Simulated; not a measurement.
The structure in question:

```
CELL_PARAMETERS angstrom
3.25230 0.00000 0.00000
0.00000 3.25230 0.00000
0.00000 0.00000 4.94790
ATOMIC_POSITIONS crystal
In 0.00000 0.00000 0.00000
In 0.50000 0.50000 0.50000
```

Question: Say what kind of structure these coordinates give.

Answer: The element is indium. The lattice is body-centred tetragonal and the space group I4/mmm (No. 139). The cell holds two atoms. Each In atom has twelve In in a cuboctahedral arrangement at 3.25 to 3.38 Å around it. The bonds build a three-dimensional framework.

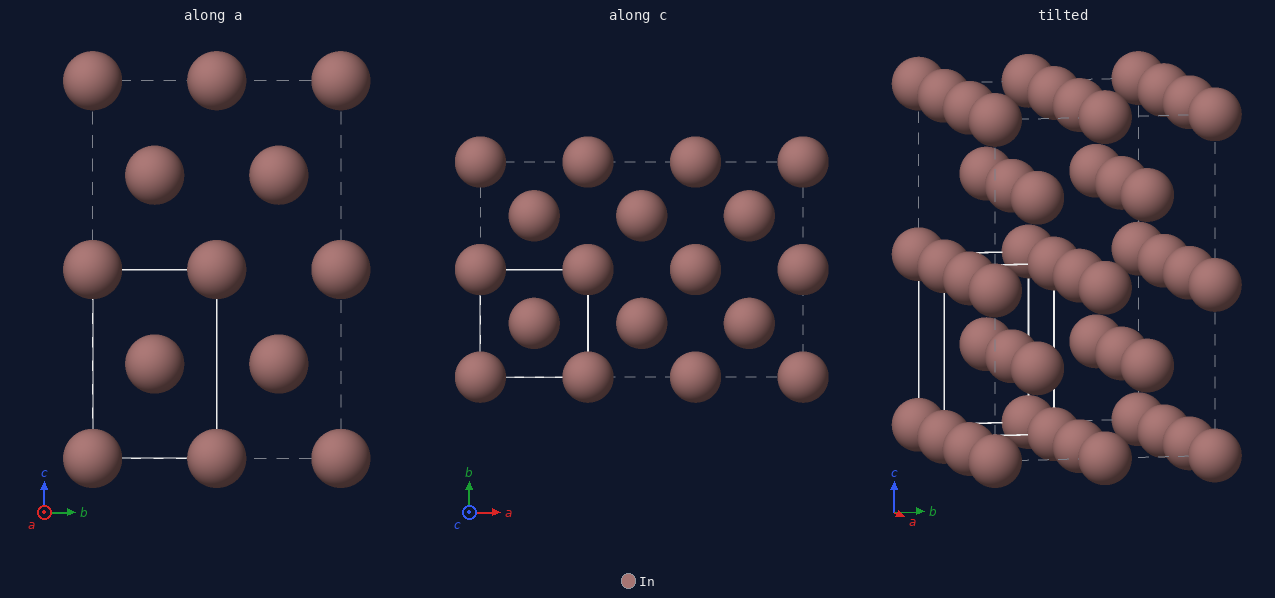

Drawn in the spheres-only manner and seen along the a axis, along the c axis and slightly off an axis. The conventional unit cell (solid box) is repeated to 3×2×2 cells. Colours: indium brown.

Its origin is a structure as deposited in the Crystallography Open Database. Earlier steps of the study may have refined or changed the cell and positions. It was the input of a calculation with the program.

The run behind this took 52 s of wall time on one thread of AMD EPYC 9R45 (Zen 5), with a peak memory of 0.72 GiB. Launch command: `dft run input.yaml --threads 1 --pin off --max-ram 2048MiB --backend cpu --events-out ev --progress --plain --runs-dir out`. The host was shared, and the program was a development build.
